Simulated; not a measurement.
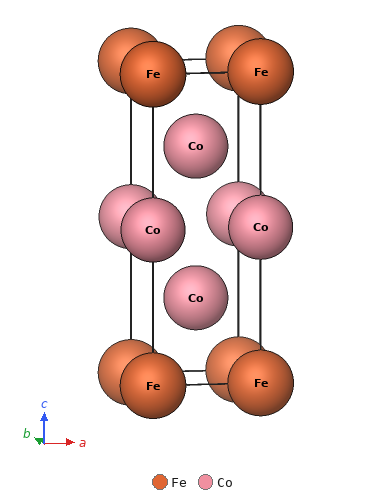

We look at a spheres-only model of the crystal slightly off an axis. Atoms at the boundary of the conventional unit cell (the box) are drawn once for each face, edge or corner they touch. Cell: a = 2.46 Å, b = 2.46 Å, c = 7.03 Å, α = 90.00°, β = 90.00°, γ = 90.00°.

The cell started as a structure listed in the Materials Project. Earlier steps of the study may have refined or changed the cell and positions. It was the input of a calculation with the program.

**What is this?**

Formula: FeCo$_{3}$. It belongs to space group P4/mmm (No. 123) and has a primitive tetragonal lattice. In the cell are 1 Fe, 3 Co, which makes 1 formula unit. The coordination shell of Fe holds eight Co and four Fe in a cuboctahedral arrangement (about 2.5 Å to Co, 2.5 Å to Fe). Co takes two kinds of site: 2h with eight Co and four Fe in a cuboctahedral arrangement (about 2.4 Å to Co, 2.5 Å to Fe); 1b with twelve Co in a cuboctahedral arrangement at about 2.4 Å.

Level of theory: DFT PBEsol, scalar-relativistic, plane waves, PAW. Settings were an energy cutoff of 420 eV, a 16×16×6 sampling of the Brillouin zone, Gaussian smearing of 0.1 eV, collinear spins.

**Which atoms carry magnetic moments in this run, and how do they order?**

The state reached is ferromagnetic. Sizes: Fe 2.4 μB and Co 1.7 μB; net moment 7.2 μB in the run's cell of 4 atoms.

**How large a gap does the method give, if there is one?**

No gap: in this calculation bands cross the Fermi level.

**What net charge does each kind of atom have (Bader)?**

Fe +0.14 e; Co -0.07 to 0.00 e.

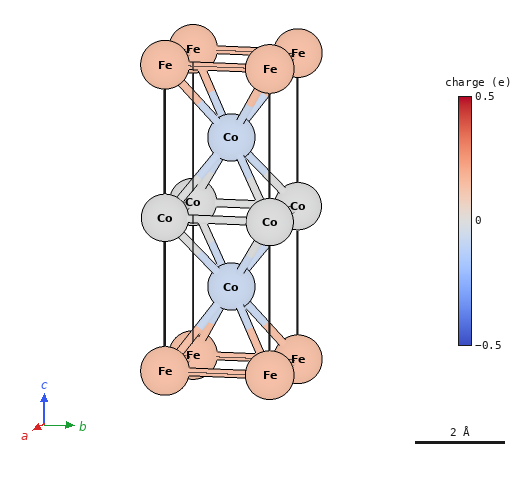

The atoms coloured by those charges. The run's cell of 4 atoms is drawn.

**Does this geometry sit at a stationary point of the energy?**

Yes. All forces vanish to within 0.01 eV/Å. The pressure is 0.0 GPa, close to zero.
